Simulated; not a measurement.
**Geometry relaxation, with input and output: MoC**

The run: geometry relaxation of MoC (P-6m2, 2 atoms in the cell). Method and program: DFT PBE, scalar-relativistic, plane waves, PAW, no spin polarisation.

The structure derives from a Materials Project entry. Figures and captions count atoms from 1; the log counts them from 0 in places.

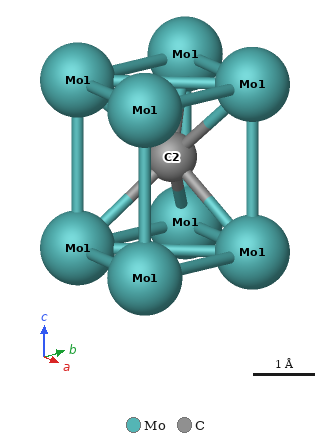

The structure as given in the input (ball-and-stick view of the cell of the calculation, seen slightly off an axis; atoms are numbered from 1 in the order of the input).

## Results in brief

- outcome: converged
- space group (tolerance 0.01 Å): P-6m2 (187)
- electrons treated: 18
- free energy: −5207.2146 eV
- Fermi energy: 19.079 eV
- gap on the k-point mesh: none (metallic)
- pressure: 0.01 GPa
- final volume: 20.80 Å³
- largest force (length of the vector) at the end: under 0.001 eV/Å
- final cell: a = 2.916 Å, b = 2.916 Å, c = 2.824 Å, α = 90.00°, β = 90.00°, γ = 120.00°
- hardware: 1 thread of an Arm (aarch64) CPU, shared host
- wall time: 46 s
- peak memory: 0.39 GiB

## Input
```yaml
crystal:
  lattice:
    - [2.9119914325, 0.0, 0.0]
    - [-1.4559957163, 2.5218585562, 0.0]
    - [0.0, 0.0, 2.82037804]
  atoms:
    - { symbol: Mo, position: [0.0, 0.0, 0.0] }
    - { symbol: C, position: [0.33333333, 0.66666667, 0.5] }
basis:
  ecutwfc: 420
kpoints:
  mp_grid: { grid: [18, 18, 14] }
hamiltonian:
  xc: pbe
scf:
  occupations: { method: gaussian, width: 0.1 }
output:
  forces: true
  stress: true
  eigenvalues: true
relax:
  adjacent_minimum: "off"
  f_tol: 0.005
  max_steps: 80
  cell: { stress_tol: 0.05 }
```

Run as:
```bash
dft run input.yaml --threads 1 --pin off --max-ram 3072MiB --backend cpu --events-out ev --progress --plain --runs-dir out
```

## Log
```
Engine: dft, aarch64-unknown-linux-gnu
Pseudopotentials: kind: paw
Pseudopotential: Mo, paw, valence charge 14, recommended cutoff 420 eV (normal), Mo.paw
Pseudopotential: C, paw, valence charge 4, recommended cutoff 420 eV (normal), C.paw
Functional definition: PBE
  parameter kappa = 0.804
  parameter beta = 0.06672455060314922
  exchange = pbe_x(kappa = kappa, mu = beta*pi^2/3)
  correlation = pbe_c(beta = beta)
Crystal: 2 atoms, lattice volume = 20.712 Å³
Basis set: ecut = 420 eV, 405 PW (Γ), exchange–correlation on 40×40×40 points (8 copies of the dense FFT grid, shifted against one another)
Bands: 13, of which v1, the nominal top of the filled ones, is band 9 counted from 1 (8 counted from 0)
Symmetry: 12 space group operations
Space group: P-6m2 (ITA 187), of the structure as read, at distance tolerance 2.7e-5 Å
k-points: 296 of 4536 (time reversal used)
Non-local potential: Mo, projectors of the file, l = 0: 3, l = 1: 2, l = 2: 2, l = 3: 1
Non-local potential: C, projectors of the file, l = 0: 2, l = 1: 2, l = 2: 1
PAW form: soft (Blöchl's): semilocal exchange-correlation on the pseudo side does not see the compensation charge
PAW one-centre angular grid: Mo, 590 points (default); XC on 64 Gauss nodes
PAW one-centre angular grid: C, 110 points (default); XC on 64 Gauss nodes
Initial density: superposition of atomic densities (neutral atoms: chi_scale 0, normalization atom), corrected by the library's trained network
Initial wavefunctions: pseudopotential atomic-orbital guess
Functional: x = pbe(κ = 0.804, μ = 0.2195149727645171), c = pbe(β = 0.06672455060314922)
SCF iter   1: F=—  HF=-5207.210614 eV  |F-HF|=—  |Δ(HF+E_count)|=         —  Δρ=9.59e-3  dr2=5.31e-3  ethr=1.77e-3  ⟨swp⟩=5.3  Hψ=19654  notcnv=0
preconditioner: auto → none  [metal: Δε(μ)=0.018 eV  Ē_g=9.026 eV  σ=0.100 eV  W_gap=0.10  n_scr=8 (ndim 8)  ℏωp=25.8 eV  f_vac=0.000  D(μ)=0.52/eV (n_scr^D=0)  sad-step TF]
SCF iter   2: F=—  HF=-5207.213069 eV  |F-HF|=—  |Δ(HF+E_count)|=   2.45e-3  Δρ=5.57e-3  dr2=1.96e-3  ethr=2.95e-5  ⟨swp⟩=1.8  Hψ=6845  notcnv=0
SCF iter   3: F=—  HF=-5207.214186 eV  |F-HF|=—  |Δ(HF+E_count)|=   1.12e-3  Δρ=3.59e-4  dr2=1.29e-5  ethr=1.09e-5  ⟨swp⟩=2.4  Hψ=6379  notcnv=0
SCF iter   4: F=—  HF=-5207.214195 eV  |F-HF|=—  |Δ(HF+E_count)|=   9.09e-6  Δρ=9.07e-5  dr2=1.21e-6  ethr=7.16e-8  ⟨swp⟩=2.0  Hψ=6489  notcnv=0
iter 5 did not close the SCF: its close was put off for the readings that it lacked (scf_convergence_deferred on its scf_iter line)
SCF iter   5: F=-5207.214196 eV  HF=-5207.214196 eV  |F-HF|=2.98e-8  |Δ(HF+E_count)|=   1.38e-7  Δρ=2.62e-5  dr2=9.89e-8  ethr=6.73e-9  ⟨swp⟩=2.3  Hψ=4843  notcnv=0
SCF iter   6: F=-5207.214196 eV  HF=-5207.214196 eV  |F-HF|=4.09e-9  |Δ(HF+E_count)|=   1.25e-8  Δρ=7.95e-6  dr2=7.53e-9  ethr=5.49e-10  ⟨swp⟩=2.2  Hψ=14026  notcnv=0
SCF 1 converged in 6 iterations: F = -5207.214196 eV  dr2 = 7.53e-9
  greatest PAW one-centre occupation: 0.998 electrons in one spin orbital (limit 2), on the Mo atom at site 0 (counted from 0), in its partial waves of l = 0
relax step   1: F+E_penalty+E_count = -5207.21419560 eV  Δ(F+E_penalty+E_count) = +0.000e0 eV  max|allowed force component| = 2.405e-16 eV/Å  Δτ_max = 0.0000 Å  P = +1.531 GPa  Ω = 20.712 Å³  (6 SCF iters, dr2 threshold 1.00e-7 eV, accepted)
Crystal: 2 atoms, lattice volume = 20.837 Å³
Initial density: handed on by an earlier stage of this run
Initial wavefunctions: those handed on with the density
iter 1 solved again at ethr=3.69e-6 eV; its pass at ethr=3.10e-3 eV (dr2=6.64e-4 eV) is discarded
SCF iter   1: F=—  HF=-5207.214438 eV  |F-HF|=—  |Δ(HF+E_count)|=         —  Δρ=1.58e-3  dr2=6.66e-4  ethr=3.69e-6  ⟨swp⟩=2.6  Hψ=23053  notcnv=0
preconditioner: auto → none  [metal: Δε(μ)=0.015 eV  Ē_g=8.981 eV  σ=0.100 eV  W_gap=0.08  n_scr=8 (ndim 8)  ℏωp=25.7 eV  f_vac=0.000  D(μ)=0.52/eV (n_scr^D=0)]
SCF iter   2: F=—  HF=-5207.214329 eV  |F-HF|=—  |Δ(HF+E_count)|=   1.09e-4  Δρ=6.66e-4  dr2=1.23e-4  ethr=3.69e-6  ⟨swp⟩=1.0  Hψ=3848  notcnv=0
SCF iter   3: F=—  HF=-5207.214312 eV  |F-HF|=—  |Δ(HF+E_count)|=   1.69e-5  Δρ=9.28e-5  dr2=1.73e-6  ethr=6.82e-7  ⟨swp⟩=1.1  Hψ=3991  notcnv=0
iter 4 did not close the SCF: its close was put off for the readings that it lacked (scf_convergence_deferred on its scf_iter line)
SCF iter   4: F=-5207.214311 eV  HF=-5207.214311 eV  |F-HF|=8.90e-8  |Δ(HF+E_count)|=   6.53e-7  Δρ=2.50e-5  dr2=1.35e-7  ethr=9.59e-9  ⟨swp⟩=2.1  Hψ=5173  notcnv=0
iter 5 did not close the SCF: its close was put off for the readings that it lacked (scf_convergence_deferred on its scf_iter line)
SCF iter   5: F=-5207.214311 eV  HF=-5207.214311 eV  |F-HF|=1.31e-10  |Δ(HF+E_count)|=   9.98e-9  Δρ=5.57e-6  dr2=2.90e-9  ethr=7.49e-10  ⟨swp⟩=2.4  Hψ=5488  notcnv=0
SCF iter   6: F=-5207.214311 eV  HF=-5207.214311 eV  |F-HF|=3.64e-12  |Δ(HF+E_count)|=   1.63e-9  Δρ=5.41e-7  dr2=2.85e-11  ethr=1.61e-11  ⟨swp⟩=1.7  Hψ=11099  notcnv=0
SCF 2 converged in 6 iterations: F = -5207.214311 eV  dr2 = 2.85e-11
relax step   2: F+E_penalty+E_count = -5207.21431137 eV  Δ(F+E_penalty+E_count) = -1.158e-4 eV  max|allowed force component| = 8.327e-17 eV/Å  Δτ_max = 0.0000 Å  P = -0.533 GPa  Ω = 20.837 Å³  energy of the carried Pulay correction = -2.120e-4 eV  (6 SCF iters, dr2 threshold 2.00e-7 eV, accepted)
Crystal: 2 atoms, lattice volume = 20.804 Å³
iter 1 solved again at ethr=1.59e-7 eV; its pass at ethr=3.10e-3 eV (dr2=2.86e-5 eV) is discarded
SCF iter   1: F=—  HF=-5207.214458 eV  |F-HF|=—  |Δ(HF+E_count)|=         —  Δρ=3.71e-4  dr2=3.07e-5  ethr=1.59e-7  ⟨swp⟩=2.0  Hψ=23187  notcnv=0
preconditioner: auto → none  [metal: Δε(μ)=0.004 eV  Ē_g=8.997 eV  σ=0.100 eV  W_gap=0.02  n_scr=8 (ndim 8)  ℏωp=25.7 eV  f_vac=0.000  D(μ)=0.53/eV (n_scr^D=0)]
SCF iter   2: F=—  HF=-5207.214462 eV  |F-HF|=—  |Δ(HF+E_count)|=   4.15e-6  Δρ=1.55e-4  dr2=5.24e-6  ethr=1.59e-7  ⟨swp⟩=1.8  Hψ=4794  notcnv=0
iter 3 did not close the SCF: its close was put off for the readings that it lacked (scf_convergence_deferred on its scf_iter line)
SCF iter   3: F=-5207.214461 eV  HF=-5207.214461 eV  |F-HF|=7.64e-8  |Δ(HF+E_count)|=   8.90e-7  Δρ=2.65e-5  dr2=1.32e-7  ethr=2.91e-8  ⟨swp⟩=1.7  Hψ=4747  notcnv=0
iter 4 did not close the SCF: its close was put off for the readings that it lacked (scf_convergence_deferred on its scf_iter line)
SCF iter   4: F=-5207.214461 eV  HF=-5207.214461 eV  |F-HF|=3.55e-10  |Δ(HF+E_count)|=   1.42e-8  Δρ=3.48e-6  dr2=9.20e-10  ethr=7.31e-10  ⟨swp⟩=2.0  Hψ=4894  notcnv=0
iter 5 did not close the SCF: its close was put off for the readings that it lacked (scf_convergence_deferred on its scf_iter line)
SCF iter   5: F=-5207.214461 eV  HF=-5207.214461 eV  |F-HF|=1.82e-12  |Δ(HF+E_count)|=  3.75e-10  Δρ=5.67e-7  dr2=2.57e-11  ethr=5.11e-12  ⟨swp⟩=2.3  Hψ=6352  notcnv=0
SCF iter   6: F=-5207.214461 eV  HF=-5207.214461 eV  |F-HF|=9.09e-13  |Δ(HF+E_count)|=  8.19e-12  Δρ=1.01e-7  dr2=1.25e-12  ethr=1.00e-12  ⟨swp⟩=1.0  Hψ=8880  notcnv=0
SCF 3 converged in 6 iterations: F = -5207.214461 eV  dr2 = 1.25e-12
relax step   3: F+E_penalty+E_count = -5207.21446087 eV  Δ(F+E_penalty+E_count) = -1.495e-4 eV  max|allowed force component| = 7.401e-17 eV/Å  Δτ_max = 0.0000 Å  P = -0.058 GPa  Ω = 20.804 Å³  energy of the carried Pulay correction = -1.556e-4 eV  (6 SCF iters, dr2 threshold 2.00e-7 eV, accepted)
Crystal: 2 atoms, lattice volume = 20.802 Å³
iter 1 solved again at ethr=9.85e-9 eV; its pass at ethr=3.10e-3 eV (dr2=1.77e-6 eV) is discarded
SCF iter   1: F=—  HF=-5207.214462 eV  |F-HF|=—  |Δ(HF+E_count)|=         —  Δρ=8.89e-5  dr2=2.04e-6  ethr=9.85e-9  ⟨swp⟩=2.0  Hψ=23180  notcnv=0
preconditioner: auto → none  [metal: Δε(μ)=0.013 eV  Ē_g=8.998 eV  σ=0.100 eV  W_gap=0.07  n_scr=8 (ndim 8)  ℏωp=25.7 eV  f_vac=0.000  D(μ)=0.53/eV (n_scr^D=0)]
SCF iter   2: F=—  HF=-5207.214471 eV  |F-HF|=—  |Δ(HF+E_count)|=   9.36e-6  Δρ=3.54e-5  dr2=3.17e-7  ethr=9.85e-9  ⟨swp⟩=2.5  Hψ=5331  notcnv=0
iter 3 did not close the SCF: its close was put off for the readings that it lacked (scf_convergence_deferred on its scf_iter line)
SCF iter   3: F=-5207.214471 eV  HF=-5207.214471 eV  |F-HF|=2.62e-9  |Δ(HF+E_count)|=   6.04e-8  Δρ=5.52e-6  dr2=5.18e-9  ethr=1.76e-9  ⟨swp⟩=2.0  Hψ=4841  notcnv=0
iter 4 did not close the SCF: its close was put off for the readings that it lacked (scf_convergence_deferred on its scf_iter line)
SCF iter   4: F=-5207.214471 eV  HF=-5207.214471 eV  |F-HF|=2.55e-11  |Δ(HF+E_count)|=  1.31e-10  Δρ=1.04e-6  dr2=8.77e-11  ethr=2.88e-11  ⟨swp⟩=2.2  Hψ=5690  notcnv=0
iter 5 did not close the SCF: its close was put off for the readings that it lacked (scf_convergence_deferred on its scf_iter line)
SCF iter   5: F=-5207.214471 eV  HF=-5207.214471 eV  |F-HF|=0.00e0  |Δ(HF+E_count)|=  4.73e-11  Δρ=8.24e-8  dr2=4.23e-13  ethr=1.00e-12  ⟨swp⟩=1.4  Hψ=4495  notcnv=0
SCF iter   6: F=-5207.214471 eV  HF=-5207.214471 eV  |F-HF|=9.09e-13  |Δ(HF+E_count)|=    0.00e0  Δρ=1.55e-8  dr2=4.32e-14  ethr=1.00e-12  ⟨swp⟩=1.0  Hψ=8880  notcnv=0
SCF 4 converged in 6 iterations: F = -5207.214471 eV  dr2 = 4.32e-14
relax step   4: F+E_penalty+E_count = -5207.21447140 eV  Δ(F+E_penalty+E_count) = -1.053e-5 eV  max|allowed force component| = 9.252e-18 eV/Å  Δτ_max = 0.0000 Å  P = +0.001 GPa  Ω = 20.802 Å³  energy of the carried Pulay correction = -1.521e-4 eV  (6 SCF iters, dr2 threshold 1.75e-7 eV, accepted)
Initial wavefunctions: pseudopotential atomic-orbital guess (no wavefunctions were taken with the density)
iter 1 solved again at ethr=6.85e-8 eV; its pass at ethr=3.10e-3 eV (dr2=1.23e-5 eV) is discarded
SCF iter   1: F=—  HF=-5207.214608 eV  |F-HF|=—  |Δ(HF+E_count)|=         —  Δρ=5.37e-5  dr2=2.44e-8  ethr=6.85e-8  ⟨swp⟩=3.2  Hψ=30303  notcnv=0
SCF iter   2: F=—  HF=-5207.214620 eV  |F-HF|=—  |Δ(HF+E_count)|=   1.21e-5  Δρ=2.67e-5  dr2=5.21e-9  ethr=1.36e-10  ⟨swp⟩=2.2  Hψ=6304  notcnv=0
SCF iter   3: F=—  HF=-5207.214620 eV  |F-HF|=—  |Δ(HF+E_count)|=   3.38e-7  Δρ=1.54e-6  dr2=4.29e-11  ethr=2.89e-11  ⟨swp⟩=2.6  Hψ=5378  notcnv=0
iter 4 did not close the SCF: its close was put off for the readings that it lacked (scf_convergence_deferred on its scf_iter line)
SCF iter   4: F=-5207.214620 eV  HF=-5207.214620 eV  |F-HF|=3.64e-12  |Δ(HF+E_count)|=  9.86e-10  Δρ=1.64e-7  dr2=2.33e-12  ethr=1.00e-12  ⟨swp⟩=1.1  Hψ=4116  notcnv=0
iter 5 did not close the SCF: its close was put off for the readings that it lacked (scf_convergence_deferred on its scf_iter line)
SCF iter   5: F=-5207.214620 eV  HF=-5207.214620 eV  |F-HF|=0.00e0  |Δ(HF+E_count)|=  5.46e-12  Δρ=2.34e-8  dr2=7.60e-14  ethr=1.00e-12  ⟨swp⟩=1.0  Hψ=3848  notcnv=0
iter 6 did not close the SCF: its close was put off for the readings that it lacked (scf_convergence_deferred on its scf_iter line)
SCF iter   6: F=-5207.214620 eV  HF=-5207.214620 eV  |F-HF|=9.09e-13  |Δ(HF+E_count)|=  1.82e-12  Δρ=7.25e-9  dr2=4.65e-15  ethr=1.00e-12  ⟨swp⟩=1.0  Hψ=3848  notcnv=0
iter 7 did not close the SCF: its close was put off for the readings that it lacked (scf_convergence_deferred on its scf_iter line)
SCF iter   7: F=-5207.214620 eV  HF=-5207.214620 eV  |F-HF|=1.82e-12  |Δ(HF+E_count)|=    0.00e0  Δρ=2.00e-9  dr2=8.52e-16  ethr=1.00e-12  ⟨swp⟩=1.0  Hψ=3848  notcnv=0
SCF iter   8: F=-5207.214620 eV  HF=-5207.214620 eV  |F-HF|=1.82e-12  |Δ(HF+E_count)|=  3.64e-12  Δρ=5.27e-10  dr2=5.77e-17  ethr=1.00e-12  ⟨swp⟩=2.0  Hψ=10193  notcnv=0
SCF 5 converged in 8 iterations: F = -5207.214620 eV  dr2 = 5.77e-17
relax step   5: F+E_penalty+E_count = -5207.21462001 eV  Δ(F+E_penalty+E_count) = -1.486e-4 eV  max|allowed force component| = 6.476e-17 eV/Å  Δτ_max = 0.0000 Å  P = +0.009 GPa  Ω = 20.802 Å³  stress off target by 9.34e-3 GPa  SCF on the basis re-selected at this cell (its energy is not comparable with the rows above)  (8 SCF iters)
```

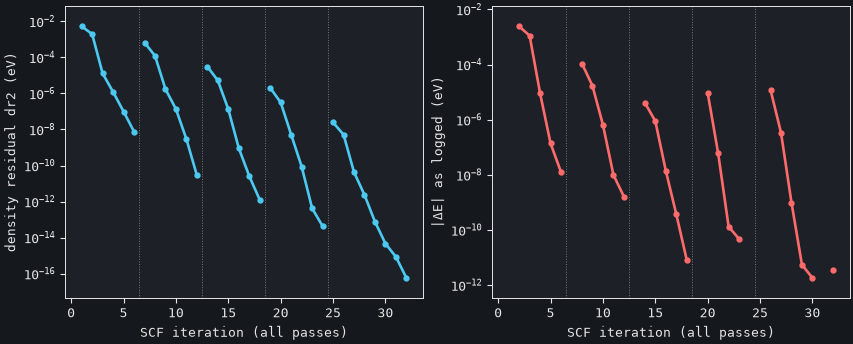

Convergence of the self-consistent field: density residual dr2 and size of the energy change against the SCF iteration. The dotted lines part the SCF passes of the relaxation: geometry steps, rejected trials and re-solves on a re-selected basis. The 5 passes take 6 to 8 iterations each, 32 in all.

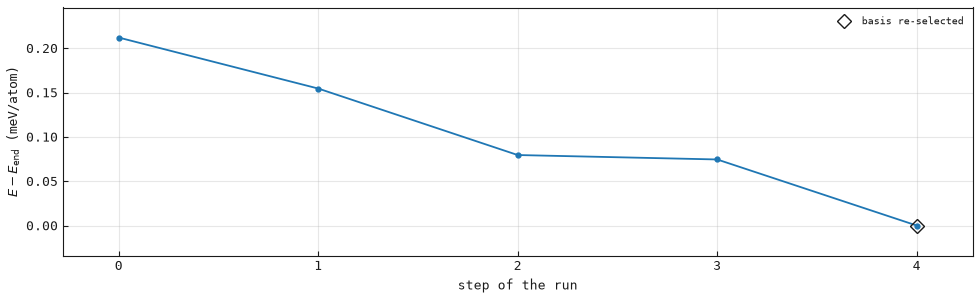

Progress of the relaxation, step by step (the first geometry is step 0 here and step 1 in the log). No atom moves by more than 0.005 Å relative to the cell. After 3 geometry steps the energy has fallen by 0.1 meV per atom. All forces vanish by symmetry, so only the cell relaxes. Pressure: 1.53 GPa at the start and 0.01 GPa at the end. A last SCF at the same geometry on a re-selected plane-wave basis shifts the energy by −0.1 meV per atom.

```
basis re-selected at this cell: Δ(F+E_penalty+E_count) = -1.486e-4 eV, ΔP = +0.008 GPa vs the last step (what re-selecting the basis moved, of the pressure what is left beyond the Pulay correction that the steps carried, after the strain that the cell walked since its last selection, with what the two solves' SCF thresholds leave and, on support functions, any second-order correction that the steps lacked; it is no measure of the basis error at this ecutwfc). This SCF's stress stands 9.34e-3 GPa from its target on what of the cell is left free (relax.cell.stress_tol is 5.00e-2 GPa) and its largest allowed force component is 6.48e-17 eV/Å (relax.f_tol is 5.00e-3 eV/Å): within both
SCF converged after 8 iterations
Free energy (F): -5207.214620 eV
Harris-Foulkes:  -5207.214620 eV  (|F-HF|=1.82e-12)
Internal energy: -5207.211980 eV  (E = F + TS)
E sigma→0 (E₀):  -5207.213300 eV
Entropy (-TS):   -0.002640 eV (-1.320 meV/atom)
Fermi energy:    19.078591 eV
--- Per-component energies (eV) ---
  E_band       = -36.735540
  E_kinetic    = 530.050332
  E_local      = -861.379180  (includes V_loc(G=0)·N_el)
  E_nonlocal   = 167.570266
  E_hartree    = 283.053115
  E_xc         = -232.506008
  E_vxc        = -289.945394  (∫ρ·V_xc dr)
  E_paw        = -3299.409793  (= ΣΔE_a)
  E_vpaw       = -149.137847  (= ΣTr[D̂ρ^β])
  E_aug_tail   = 0.000053  (compensation charges beyond the density's cutoff)
  E_ewald      = -1794.590765
  E_smearing   = -0.002640  (= −TS)
  E_closure    = -0.000000  (closes the sum)
  Σ components = -5207.214620   (vs F -5207.214620, Δ=0.00e0)
--- Forces (eV/Å), atoms counted from 1 ---
  atom   1  Mo     0.00000000     0.00000000     0.00000000
  atom   2  C      0.00000000     0.00000000     0.00000000
  max |Σ_I F_I| component: 1.67e-16 eV/Å
--- Stress (GPa, compression-positive) ---
        0.009280      -0.000000       0.000000
       -0.000000       0.009280       0.000000
        0.000000       0.000000       0.009340
  P = ⅓ Tr σ = 0.0093 GPa (0.093 kbar)
--- Band table (eV; the first three rows and the last of 296) ---
  k-point 0: bands = ["-41.9897", "-15.7377", "-15.6615", "-15.6615", "5.8839", "15.1532", "15.9015", "15.9015", "19.5924", "21.4165", "21.4165", "24.4064", "24.4064"]
  k-point 1: bands = ["-41.9856", "-15.7807", "-15.6577", "-15.6577", "5.9965", "15.1279", "15.9538", "15.9538", "19.5487", "21.1110", "21.1110", "24.5522", "24.5522"]
  k-point 2: bands = ["-41.9740", "-15.8997", "-15.6472", "-15.6472", "6.3229", "14.9780", "16.1052", "16.1052", "19.5430", "20.4342", "20.4342", "24.7324", "24.7324"]
  k-point 295: bands = ["-41.7847", "-16.3427", "-16.1658", "-16.1059", "8.5553", "12.3017", "14.1341", "17.9636", "18.5005", "22.5711", "24.3380", "25.4936", "27.8322"]
--- Relaxed structure (4 steps of the walk, 4 accepted, 1 SCFs on fresh bases) ---
  F+E_penalty+E_count = -5207.21462001 eV   max|allowed force component| = 6.476e-17 eV/Å   (the final SCF, on the basis selected at the relaxed cell)
  cell:  # Å, volume = 20.8019 Å³
    - [2.9164449602336893, 2.891174312551159e-11, 0.0]
    - [-1.4582224801418826, 2.5257154242870157, 0.0]
    - [0.0, 0.0, 2.8239962355176362]
  atoms:
    - { symbol: Mo, position: [-1.850371700815422e-17, 1.8503717008154225e-17, 0.0] }
    - { symbol: C, position: [0.33333333333333326, 0.6666666666666666, 0.49999999999999994] }
```

## Trajectory as extended XYZ (Å, eV, eV/Å), 5 frames, from step=1 to step=5
```
2
Lattice="2.9120 0.0000 0.0000 -1.4560 2.5219 0.0000 0.0000 0.0000 2.8204" Properties=species:S:1:pos:R:3:forces:R:3 step=1 energy=-5207.21420 pressure_GPa=1.53
Mo    0.0000    0.0000    0.0000    0.0000   0.0000   0.0000
C     0.0000    1.6812    1.4102    0.0000   0.0000   0.0000
2
Lattice="2.9194 0.0000 0.0000 -1.4597 2.5283 0.0000 0.0000 0.0000 2.8231" Properties=species:S:1:pos:R:3:forces:R:3 step=2 energy=-5207.21431 pressure_GPa=-0.53
Mo    0.0000    0.0000    0.0000    0.0000   0.0000   0.0000
C     0.0000    1.6855    1.4115    0.0000   0.0000   0.0000
2
Lattice="2.9161 0.0000 0.0000 -1.4580 2.5254 0.0000 0.0000 0.0000 2.8250" Properties=species:S:1:pos:R:3:forces:R:3 step=3 energy=-5207.21446 pressure_GPa=-0.06
Mo    0.0000    0.0000    0.0000    0.0000   0.0000   0.0000
C     0.0000    1.6836    1.4125    0.0000   0.0000   0.0000
2
Lattice="2.9164 0.0000 0.0000 -1.4582 2.5257 0.0000 0.0000 0.0000 2.8240" Properties=species:S:1:pos:R:3:forces:R:3 step=4 energy=-5207.21447 pressure_GPa=0.00
Mo    0.0000    0.0000    0.0000    0.0000   0.0000   0.0000
C     0.0000    1.6838    1.4120    0.0000   0.0000   0.0000
2
Lattice="2.9164 0.0000 0.0000 -1.4582 2.5257 0.0000 0.0000 0.0000 2.8240" Properties=species:S:1:pos:R:3:forces:R:3 step=5 energy=-5207.21462 pressure_GPa=0.01
Mo    0.0000    0.0000    0.0000    0.0000   0.0000   0.0000
C     0.0000    1.6838    1.4120    0.0000   0.0000   0.0000
```
